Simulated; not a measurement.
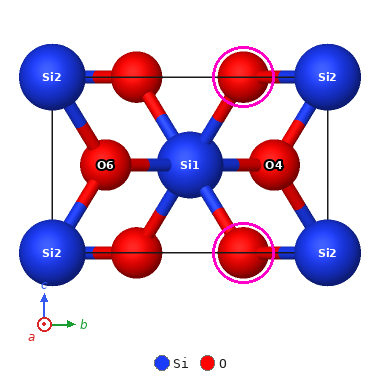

The system is SiO₂ (P4_2/mnm, No. 136; 6 atoms in the cell); the picture shows the reference structure. One atom moved over a plane, all else fixed (x along [1 0 0], y along [0 1 0], z along [0 0 1] of the conventional cell). Coordinates scanned: (1) shift of O3 along y; (2) shift of O3 along z. Nothing is relaxed (all other atoms fixed). Grid: 11 × 11 points; 66 points were computed and 55 follow by symmetry. Points are written as (first, second). Energies: eV per cell, counted from the lowest grid point. Method: DFT PBEsol, scalar-relativistic, plane waves, PAW. Settings: cutoff 420 eV, k-mesh 6×6×8 in the order of the run's cell vectors, gaussian smearing 0.05 eV, no spin polarisation.

Its coordinates:

```yaml
crystal:
  lattice:
    - [4.19450, 0.00000, 0.00000]
    - [0.00000, 4.19450, 0.00000]
    - [0.00000, 0.00000, 2.67824]
  atoms:
    - { symbol: Si, position: [0.50000, 0.50000, 0.50000] }
    - { symbol: Si, position: [0.00000, 0.00000, 0.00000] }
    - { symbol: O, position: [0.69395, 0.69395, 0.00000] }
    - { symbol: O, position: [0.19395, 0.80605, 0.50000] }
    - { symbol: O, position: [0.30605, 0.30605, 0.00000] }
    - { symbol: O, position: [0.80605, 0.19395, 0.50000] }
```

The input of one point:

```yaml
crystal:
  lattice:
    - [4.1945023701, 0.0, 0.0]
    - [0.0, 4.1945023701, 0.0]
    - [0.0, 0.0, 2.6782433353]
  atoms:
    - { symbol: Si, position: [0.5, 0.5, 0.5] }
    - { symbol: Si, position: [0.0, 0.0, 0.0] }
    - { symbol: O, position: [0.6939453723, 0.6939453723, 0.0] }
    - { symbol: O, position: [0.1939453723, 0.8060546277, 0.5] }
    - { symbol: O, position: [0.3060546277, 0.3060546277, 0.0] }
    - { symbol: O, position: [0.8060546277, 0.1939453723, 0.5] }
basis:
  ecutwfc: 420
kpoints:
  mp_grid: { grid: [6, 6, 8] }
hamiltonian:
  xc: pbesol
  pseudopotentials: { kind: paw, paw: { folder: soft_1 } }
scf:
  occupations: { method: gaussian, width: 0.05 }
output:
  forces: true
  stress: true
  eigenvalues: true
```

Range: shift of O3 along y from −0.580 to 0.580 Å; shift of O3 along z from −0.580 to 0.580 Å.

Q: What will the energy surface look like?

A: The lowest grid point is at (0.000 Å, 0.000 Å). No other kind of well shows on this grid. The highest grid point, (−0.580 Å, −0.580 Å), lies 15.5 eV above the lowest. Near the minimum the well is nearly round, with a curvature of about 20 eV/Å². The gap on the k-mesh is 5.4 eV at the lowest point and runs from 2.3 to 5.4 eV over the map.

| shift of O3 along z ↓, shift of O3 along y → | −0.580 | −0.464 | −0.348 | −0.232 | −0.116 | 0.000 | 0.116 | 0.232 | 0.348 | 0.464 | 0.580 |
| --- | --- | --- | --- | --- | --- | --- | --- | --- | --- | --- | --- |
| 0.580 | 15.5 | 12.4 | 9.4 | 6.8 | 4.8 | 3.4 | 2.7 | 2.5 | 2.9 | 3.7 | 4.9 |
| 0.464 | 10.6 | 8.3 | 6.2 | 4.4 | 3.0 | 2.2 | 1.8 | 1.8 | 2.3 | 3.2 | 4.4 |
| 0.348 | 7.2 | 5.5 | 3.9 | 2.7 | 1.7 | 1.2 | 1.0 | 1.3 | 1.9 | 2.8 | 4.1 |
| 0.232 | 5.0 | 3.6 | 2.4 | 1.5 | 0.8 | 0.5 | 0.5 | 0.9 | 1.6 | 2.6 | 3.9 |
| 0.116 | 3.8 | 2.6 | 1.6 | 0.8 | 0.3 | 0.1 | 0.2 | 0.7 | 1.4 | 2.4 | 3.8 |
| 0.000 | 3.4 | 2.2 | 1.3 | 0.6 | 0.1 | 0.0 | 0.1 | 0.6 | 1.3 | 2.4 | 3.8 |
| −0.116 | 3.8 | 2.6 | 1.6 | 0.8 | 0.3 | 0.1 | 0.2 | 0.7 | 1.4 | 2.4 | 3.8 |
| −0.232 | 5.0 | 3.6 | 2.4 | 1.5 | 0.8 | 0.5 | 0.5 | 0.9 | 1.6 | 2.6 | 3.9 |
| −0.348 | 7.2 | 5.5 | 3.9 | 2.7 | 1.7 | 1.2 | 1.0 | 1.3 | 1.9 | 2.8 | 4.1 |
| −0.464 | 10.6 | 8.3 | 6.2 | 4.4 | 3.0 | 2.2 | 1.8 | 1.8 | 2.3 | 3.2 | 4.4 |
| −0.580 | 15.5 | 12.4 | 9.4 | 6.8 | 4.8 | 3.4 | 2.7 | 2.5 | 2.9 | 3.7 | 4.9 |

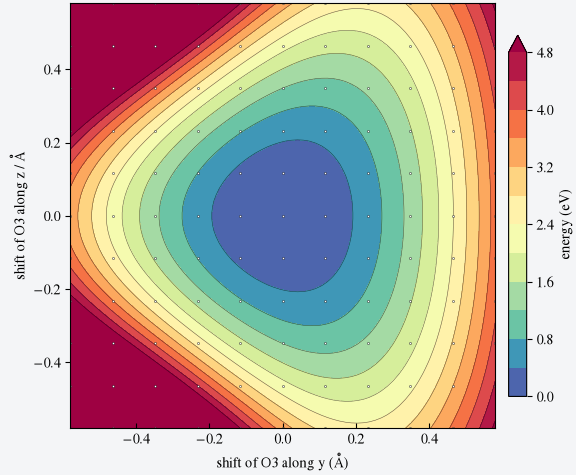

The picture shows filled contours, dots at the grid points, one colour for all values above the top of the scale. Between grid points the surface is interpolated.

Each point was launched as `dft run input.yaml --threads 2 --pin off --max-ram 4096MiB --backend cpu --events-out ev --progress --plain --runs-dir out`. Time for the 66 points that were run: 7.7 min on 2 threads of Arm Neoverse V2 (shared host).
